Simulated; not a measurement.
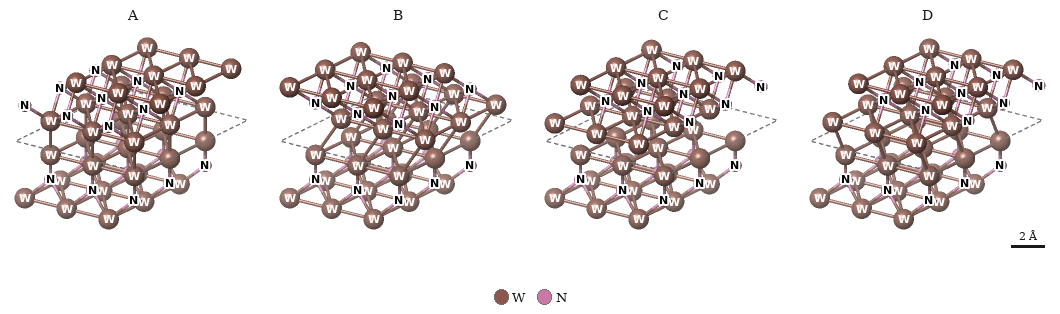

A scan of crystalline W₂N (P-3m1) along one coordinate. A ball-and-stick model of the layers on both sides of the dashed plane, seen obliquely from above.

Method: DFT PBEsol, scalar-relativistic, plane waves, PAW. (plane-wave cutoff 420 eV; k-point mesh 16 × 16 × 3; occupations gaussian; smearing width 0.15 eV; no spin polarisation). Energies (free energies at the smearing named) are counted from the relaxed crystal.

Q: Which coordinate changes from frame to frame?

A: The crystal above a cut along the (0 0 1) plane of the conventional cell (between a plane of W below and one of W above, 2.71 Å apart) is slid rigidly by fractions of an in-plane lattice vector 4.85 Å long (a generalised stacking fault). In the frames the slip is 0.00 (A), 0.333 (B), 0.667 (C), 0.833 (D). One cut stands in each cell, which starts 17.5 Å high; nothing is relaxed, and the dashed outline marks the cut. Their energies are 0 mJ/m², −2980 mJ/m², −2512 mJ/m², −1731 mJ/m².

Timing: 8 of the runs behind this (PBEsol single point; inputs of 9 atoms) took 13 to 56 s of wall time each (median 41 s), on 2 threads of Intel Xeon Platinum 8488C (Sapphire Rapids). The hosts were shared with other jobs. The program was a development build.
